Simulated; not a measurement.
A series of calculations on Zr2Ga

## 1. Relaxation

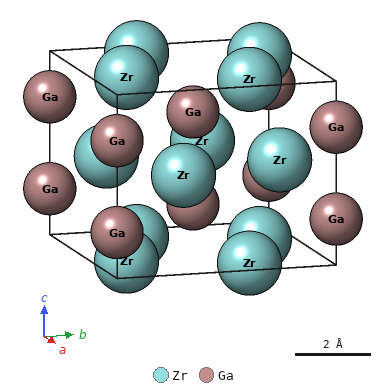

A crystal of Zr2Ga (set up in I4/mcm), before the relaxation. A spheres-only model of the conventional cell (2 times the calculation's cell), seen slightly off an axis. Lengths and directions refer to the drawn axes.

Case: relaxed at 50 GPa.

Method: DFT r2SCAN, scalar-relativistic, plane waves, PAW.

Input file:
```yaml
crystal:
  lattice:
    - [-3.0788566504, 3.0788566504, 2.5196306006]
    - [3.0788566504, -3.0788566504, 2.5196306006]
    - [3.0788566504, 3.0788566504, -2.5196306006]
  atoms:
    - { symbol: Zr, position: [0.1505551983, 0.6505551983, 0.8011103965] }
    - { symbol: Zr, position: [0.6505551983, 0.8494448017, 0.5] }
    - { symbol: Zr, position: [0.8494448017, 0.3494448017, 0.1988896035] }
    - { symbol: Zr, position: [0.3494448017, 0.1505551983, 0.5] }
    - { symbol: Ga, position: [0.75, 0.75, 0.0] }
    - { symbol: Ga, position: [0.25, 0.25, 0.0] }
basis:
  ecutwfc: 500
kpoints:
  mp_grid: { grid: [10, 10, 10] }
hamiltonian:
  xc: r2scan
scf:
  occupations: { method: gaussian, width: 0.1 }
output:
  forces: true
  stress: true
  eigenvalues: true
relax:
  adjacent_minimum: "off"
  f_tol: 0.008
  max_steps: 50
  cell: { stress_tol: 0.08, p_target: 50.0 }
```

Run as
```bash
dft run input.yaml --threads 1 --pin off --max-ram 2560MiB --backend cpu --events-out ev --progress --plain --runs-dir out
```

Question: What does the optimiser find from here?

Answer: The energy rises by 126 meV per atom in 4 accepted moves (6 points after the start). With the target pressure of 50 GPa, the enthalpy E + pV changes by −11.7 meV per atom. Largest force component: 0.21 eV/Å at the start, 0.00044 eV/Å at the end. The pressure goes from 43.07 to 49.99 GPa. The line search rejected the trial step at point 1 of the run, counted from 0. The SCF was repeated once at an unchanged geometry on a basis and grid sized afresh for the cell, which shifted the energy by 0.3 meV per atom at most. The largest moves relative to the cell, 0.020 Å, are those of Zr1, Zr2, Zr3 and Zr4. Zr4 goes along [−1 1 0]. Ga stays in place. The drawn cell changes as follows: a = b 6.158 → 6.101 Å (−0.9 %), c 5.039 → 4.992 Å (−0.9 %); the volume changes by −2.8 %. Among the contacts that change: Zr1–Zr3 2.622 → 2.558 Å, Zr1–Zr2 3.128 → 3.083 Å, Ga5–Ga6 2.520 → 2.496 Å, Zr1–Zr2 (another image) 3.313 → 3.293 Å. The space group stays I4/mcm (No. 140). The run took 7.2 min on 1 thread of Arm Neoverse V1, on a shared host, peak memory 0.92 GiB.

After the run, drawn alike:

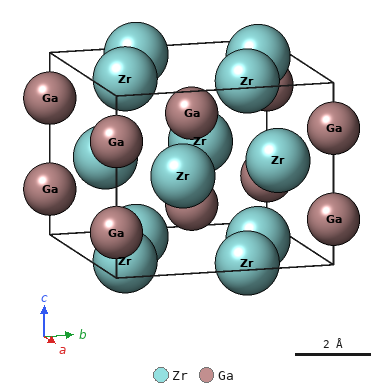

## 2. Relaxation

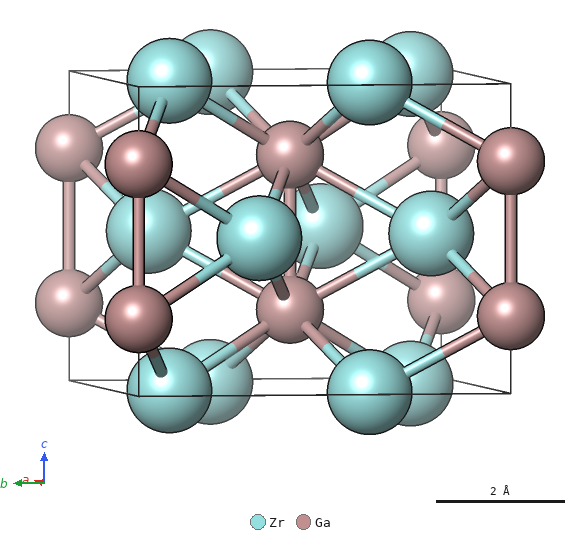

This is the input geometry for a relaxation of crystalline Zr2Ga (set up in I4/mcm). A ball-and-stick model of the conventional cell (2 times the calculation's cell), seen from a free direction. Lengths and directions refer to the drawn axes.

Case: relaxed at 90 GPa.

These are results of an electronic-structure code, DFT r2SCAN, scalar-relativistic, plane waves, PAW, not measurements.

Input
```yaml
crystal:
  lattice:
    - [-2.9699994537, 2.9699994537, 2.4303633102]
    - [2.9699994537, -2.9699994537, 2.4303633102]
    - [2.9699994537, 2.9699994537, -2.4303633102]
  atoms:
    - { symbol: Zr, position: [0.148256441, 0.648256441, 0.7965128821] }
    - { symbol: Zr, position: [0.648256441, 0.851743559, 0.5] }
    - { symbol: Zr, position: [0.851743559, 0.351743559, 0.2034871179] }
    - { symbol: Zr, position: [0.351743559, 0.148256441, 0.5] }
    - { symbol: Ga, position: [0.75, 0.75, 0.0] }
    - { symbol: Ga, position: [0.25, 0.25, 0.0] }
basis:
  ecutwfc: 500
kpoints:
  mp_grid: { grid: [10, 10, 10] }
hamiltonian:
  xc: r2scan
scf:
  occupations: { method: gaussian, width: 0.1 }
output:
  forces: true
  stress: true
  eigenvalues: true
relax:
  adjacent_minimum: "off"
  f_tol: 0.008
  max_steps: 50
  cell: { stress_tol: 0.08, p_target: 90.0 }
```

Run as
```bash
dft run input.yaml --threads 1 --pin off --max-ram 2560MiB --backend cpu --events-out ev --progress --plain --runs-dir out
```

Where does the relaxation end?

Answer. The largest moves relative to the cell, 0.015 Å, are those of Zr1, Zr2, Zr3 and Zr4. Zr1 goes along [−1 −1 0]. Ga stays in place. Cell: a = b 5.940 → 5.890 Å (−0.8 %), c 4.861 → 4.725 Å (−2.8 %). Volume −4.4 %. Near-neighbour distances that change, for instance: Zr1–Zr2 3.001 → 2.926 Å, Ga5–Ga6 2.430 → 2.363 Å, Zr1–Zr3 2.491 → 2.440 Å, Zr1–Zr3 (another image) 2.971 → 2.925 Å. The space group stays I4/mcm (No. 140). The energy rises by 1.920 eV per cell of the calculation in 4 accepted moves (6 points after the start). With the target pressure of 90 GPa, the enthalpy E + pV changes by −0.206 eV per cell of the calculation. The largest force component goes from 0.22 to 0.0008 eV/Å. Pressure: 74.59 GPa at the start and 89.97 GPa at the end. The line search rejected the trial step at point 1 of the run, counted from 0. At 1 point the geometry stayed and the basis and grid were re-selected for the new cell (energy shift of 2.7 meV per cell of the calculation at most each time).

The end point in the same view:

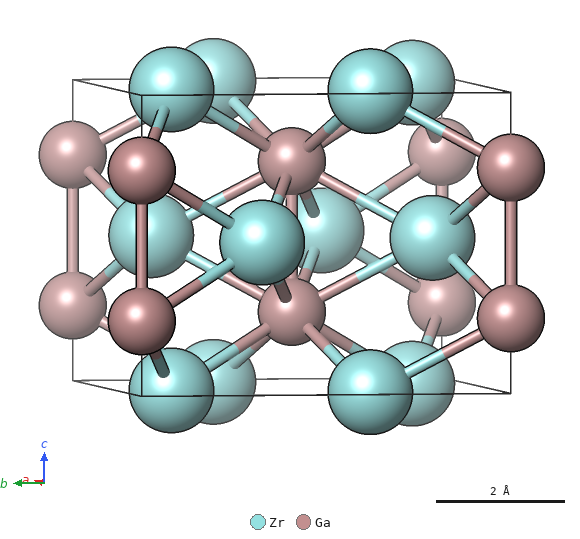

## 3. A change

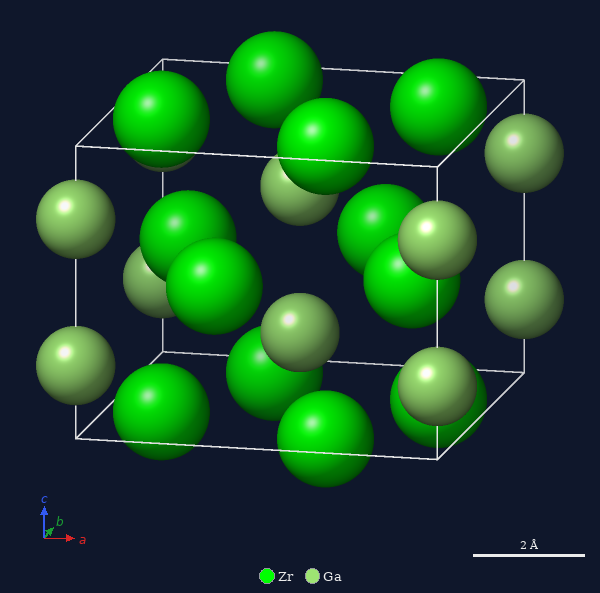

The starting point is crystalline Zr2Ga (set up in I4/mcm). Style: spheres-only. Shown: the conventional cell (2 times the calculation's cell), slightly off an axis. Lengths and directions refer to the drawn axes.

Level of theory: DFT r2SCAN, scalar-relativistic, plane waves, PAW. Settings: plane-wave cutoff 500 eV; occupations gaussian; smearing width 0.1 eV; no spin polarisation. The k-mesh is chosen for each cell (8×8×8, 10×10×10).

Now this is done to it. The crystal is put under a hydrostatic pressure of 25 GPa. Cell and atoms are relaxed at that pressure.

Question: Predict the response.

Answer: Cell: a = b 6.704 → 6.324 Å (−5.7 %), c 5.432 → 5.175 Å (−4.7 %). Volume −15.2 %. The largest moves relative to the cell, 0.029 Å, are those of Zr atoms. Ga stays in place. Some distances before and after: Zr–Zr 2.916 → 2.693 Å, Zr–Zr 3.410 → 3.213 Å, Ga–Zr 2.880 → 2.732 Å, Zr–Zr 3.272 → 3.140 Å. The space group stays I4/mcm (No. 140). The energy rises by 214 meV per atom. (The two runs use different k-meshes.) Pressure: 0.0 GPa before, 25.0 GPa after.

Drawn alike, the variant:

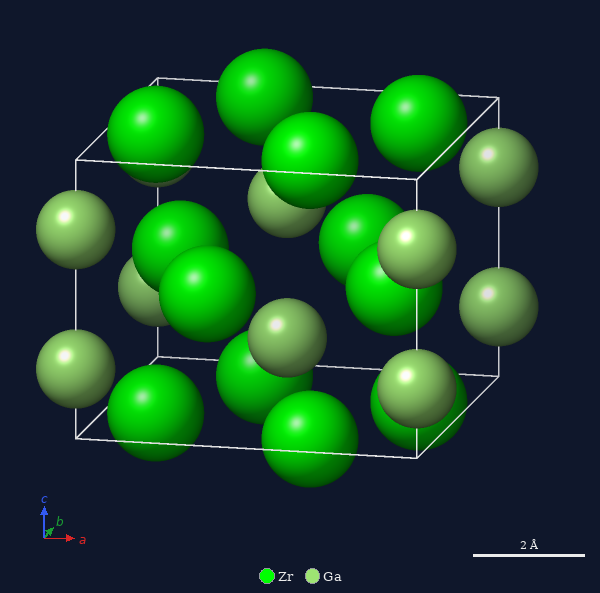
